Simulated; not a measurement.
# Si: a failed or faulty run and its cure

System: Si (Fmmm, 1 atom in the cell).
Method of run 1: DFT, LDA, plane waves, PAW, Ueff = -5 eV on Si p, no spin polarisation.

The structure derives from a Materials Project entry. Some settings of this run were made unusual or wrong on purpose. Text and figures count atoms from 1; the logs count them from 0 in places.

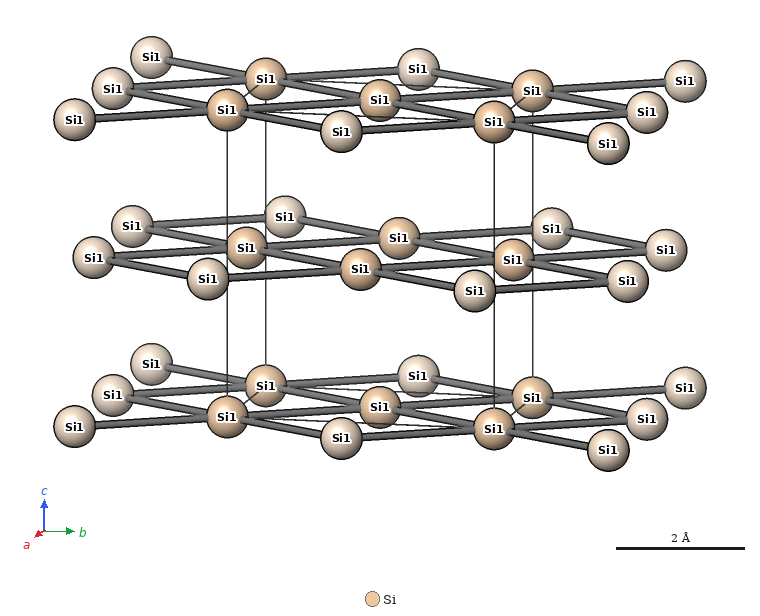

The structure as given in the input (ball-and-stick view of the cell 4 times as large as that of the calculation, set on its symmetry axes, seen slightly off an axis; neighbours outside the cell are drawn fainter; atoms are numbered from 1 in the order of the input).

## Input file, run 1
```yaml
crystal:
  lattice:
    - [-1.5201893106, 1.5201893106, 1.32032985]
    - [1.5201893106, -1.5201893106, 1.32032985]
    - [1.7336405494, 1.7336405494, -1.32032985]
  atoms:
    - { symbol: Si, position: [0.0, 0.0, 0.0] }
basis:
  ecutwfc: 420
kpoints:
  mp_grid: { grid: [22, 22, 22] }
hamiltonian:
  xc: lda
  hubbard: { sites: [{ species: Si, l: p, u_eff: -5.0 }] }
scf:
  occupations: { method: gaussian, width: 0.15 }
  max_iter: 100
output:
  forces: true
  eigenvalues: true
  stress: true
```

Launched with:
```bash
dft run input.yaml --threads 1 --pin off --max-ram 2560MiB --backend cpu --events-out ev --progress --plain --runs-dir out
```

Hardware: 1 thread of Intel Xeon @ 2.70GHz, 189 GiB of memory available, shared host.

## Output, shortened to warnings, some set-up lines, iterations and results (run 1)
```
Basis set: ecut = 420 eV, 275 PW (Γ)
Symmetry: 8 space group operations
k-points: 1530 of 10648
Initial density: superposition of atomic densities (chi_scale 0.1, normalization cell)
[...]
SCF iter   1: F=—  HF=-612.044084 eV  |F-HF|=—  |Δ(HF+E_count)|=         —  Δρ=2.47e-2  dr2=7.09e-2  ethr=1.75e-3  ⟨swp⟩=1.0  Hψ=106993  notcnv=0
SCF iter   2: F=—  HF=-611.912651 eV  |F-HF|=—  |Δ(HF+E_count)|=   1.31e-1  Δρ=1.00e-2  dr2=1.09e-2  ethr=1.75e-3  ⟨swp⟩=2.0  Hψ=12602  notcnv=0
SCF iter   3: F=—  HF=-611.880149 eV  |F-HF|=—  |Δ(HF+E_count)|=   3.25e-2  Δρ=4.65e-4  dr2=2.55e-5  ethr=2.74e-4  ⟨swp⟩=2.0  Hψ=12703  notcnv=0
SCF iter   4: F=—  HF=-611.880126 eV  |F-HF|=—  |Δ(HF+E_count)|=   2.26e-5  Δρ=4.07e-5  dr2=1.31e-7  ethr=6.38e-7  ⟨swp⟩=2.1  Hψ=12722  notcnv=0
SCF iter   5: F=-611.880126 eV  HF=-611.880126 eV  |F-HF|=2.72e-9  |Δ(HF+E_count)|=   1.02e-7  Δρ=5.71e-6  dr2=1.42e-9  ethr=2.50e-9  ⟨swp⟩=5.9  Hψ=50880  notcnv=0
SCF 1 converged in 5 iterations: F = -611.880126 eV  dr2 = 1.42e-9
SCF converged after 5 iterations
Free energy (F): -611.880126 eV
Harris-Foulkes:  -611.880126 eV  (|F-HF|=2.72e-9)
Internal energy: -611.875922 eV  (E = F + TS)
E sigma→0 (E₀):  -611.878024 eV
Entropy (-TS):   -0.004204 eV (-4.204 meV/atom)
Fermi energy:    10.719279 eV
--- Per-component energies (eV) ---
  E_band       = 19.648394
  E_kinetic    = 42.420297
  E_local      = 1.716951  (includes V_loc(G=0)·N_el)
  E_nonlocal   = 26.368864
  E_hartree    = 0.681593
  E_xc         = -56.128187
  E_vxc        = -48.832277  (∫ρ·V_xc dr)
  E_hubbard    = -3.668081  (on-site DFT+U / exact-exchange correction)
  E_vhub       = -0.940836  (the Hubbard potential's part of the band-sum identity)
  E_paw        = -485.663368  (= ΣΔE_a)
  E_vpaw       = -2.447787  (= ΣTr[D̂ρ^β])
  E_aug_tail   = 0.000007  (compensation charges beyond the density's cutoff)
  E_ewald      = -137.688329
  E_core_change = 0.084331  (= ΣΔE_core)
  E_smearing   = -0.004204  (= −TS)
  E_closure    = -0.000000  (closes the sum)
  Σ components = -611.880126   (vs F -611.880126, Δ=0.00e0)
--- Forces (eV/Å), atoms counted from 1 ---
  atom   1  Si    -0.00000000     0.00000000     0.00000000
  max |Σ_I F_I| component: 4.93e-31 eV/Å
--- Stress (GPa, compression-positive) ---
       -0.381527      -5.545292      -0.000000
       -5.545292      -0.381527       0.000000
       -0.000000       0.000000      -1.472882
  P = ⅓ Tr σ = -0.7453 GPa (-7.453 kbar)
Occupation matrices written to [file]
```

> What should be changed in this input?

This input holds a deliberate fault: an enormous or negative U (`hamiltonian.hubbard`). Such a U lies far outside the physical range. The run converged all the same; its numbers are those of the faulty input and shouldn't be used.

A run of the same system that converges differs from this input as follows (lines with − go, lines with + come):
```diff
-  hubbard: { sites: [{ species: Si, l: p, u_eff: -5.0 }] }
-  max_iter: 100
```

## Output, shortened to warnings, some set-up lines, iterations and results (run 2)
```
Basis set: ecut = 420 eV, 275 PW (Γ)
Symmetry: 8 space group operations
k-points: 1530 of 10648
Initial density: superposition of atomic densities (neutral atoms: chi_scale 0, normalization atom), corrected by the library's trained network
[...]
SCF iter   1: F=—  HF=-608.218488 eV  |F-HF|=—  |Δ(HF+E_count)|=         —  Δρ=3.85e-3  dr2=1.60e-3  ethr=1.77e-3  ⟨swp⟩=5.0  Hψ=86483  notcnv=0
SCF iter   2: F=—  HF=-608.217920 eV  |F-HF|=—  |Δ(HF+E_count)|=   5.68e-4  Δρ=1.60e-3  dr2=2.37e-4  ethr=3.99e-5  ⟨swp⟩=1.1  Hψ=21548  notcnv=0
SCF iter   3: F=—  HF=-608.217836 eV  |F-HF|=—  |Δ(HF+E_count)|=   8.40e-5  Δρ=1.58e-4  dr2=1.62e-6  ethr=5.92e-6  ⟨swp⟩=2.0  Hψ=11965  notcnv=0
SCF iter   4: F=—  HF=-608.217837 eV  |F-HF|=—  |Δ(HF+E_count)|=   2.41e-7  Δρ=2.56e-5  dr2=7.47e-8  ethr=4.05e-8  ⟨swp⟩=1.9  Hψ=11765  notcnv=0
SCF iter   5: F=-608.217837 eV  HF=-608.217837 eV  |F-HF|=5.08e-9  |Δ(HF+E_count)|=   1.36e-8  Δρ=8.24e-6  dr2=9.61e-9  ethr=1.87e-9  ⟨swp⟩=1.0  Hψ=8926  notcnv=0
SCF iter   6: F=-608.217837 eV  HF=-608.217837 eV  |F-HF|=1.14e-13  |Δ(HF+E_count)|=   3.86e-9  Δρ=1.01e-7  dr2=5.57e-13  ethr=2.40e-10  ⟨swp⟩=1.7  Hψ=28989  notcnv=0
SCF 1 converged in 6 iterations: F = -608.217837 eV  dr2 = 5.57e-13
SCF converged after 6 iterations
Free energy (F): -608.217837 eV
Harris-Foulkes:  -608.217837 eV  (|F-HF|=1.14e-13)
Internal energy: -608.213493 eV  (E = F + TS)
E sigma→0 (E₀):  -608.215665 eV
Entropy (-TS):   -0.004344 eV (-4.344 meV/atom)
Fermi energy:    10.981541 eV
--- Per-component energies (eV) ---
  E_band       = 20.594042
  E_kinetic    = 42.419038
  E_local      = 1.541408  (includes V_loc(G=0)·N_el)
  E_nonlocal   = 26.569601
  E_hartree    = 0.689292
  E_xc         = -56.208298
  E_vxc        = -48.914930  (∫ρ·V_xc dr)
  E_paw        = -485.620543  (= ΣΔE_a)
  E_vpaw       = -2.399666  (= ΣTr[D̂ρ^β])
  E_aug_tail   = 0.000007  (compensation charges beyond the density's cutoff)
  E_ewald      = -137.688329
  E_core_change = 0.084331  (= ΣΔE_core)
  E_smearing   = -0.004344  (= −TS)
  E_closure    = 0.000000  (closes the sum)
  Σ components = -608.217837   (vs F -608.217837, Δ=0.00e0)
--- Forces (eV/Å), atoms counted from 1 ---
  atom   1  Si    -0.00000000     0.00000000     0.00000000
  max |Σ_I F_I| component: 4.93e-31 eV/Å
--- Stress (GPa, compression-positive) ---
        1.765447      -6.312381      -0.000000
       -6.312381       1.765447       0.000000
       -0.000000       0.000000       1.796725
  P = ⅓ Tr σ = 1.7759 GPa (17.759 kbar)
```

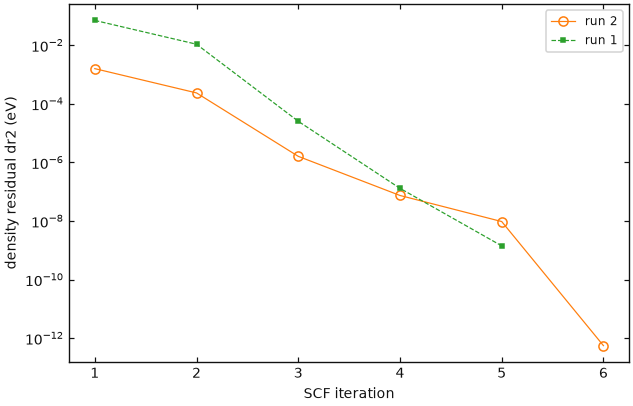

Convergence of the two runs: density residual dr2 against the SCF iteration. Run 2 takes 6 iterations in all, and run 1 takes 5.

## The two runs side by side

```csv
quantity,run 1,run 2
outcome,converged,converged
free energy per atom (eV),−611.8801,−608.2178
"energy per atom, smearing taken to zero (eV)",−611.8780,−608.2157
gap on the mesh (eV),0.00,0.00
pressure (GPa),−0.75,1.78
largest force (eV/Å),0.000,0.000
SCF iterations,5,6
irreducible k-points,1530,1530
plane waves at Γ,275,275
wall time (shared host),22 s,15 s
```

The total energies belong to different models, so their difference says nothing on which is more stable or more accurate. The pressure goes from −0.75 to 1.78 GPa. The SCF takes 6 iterations against 5. On the same kind of shared host run 2 took about 0.66 times as long. The two runs start from different initial densities, which also moves the count.
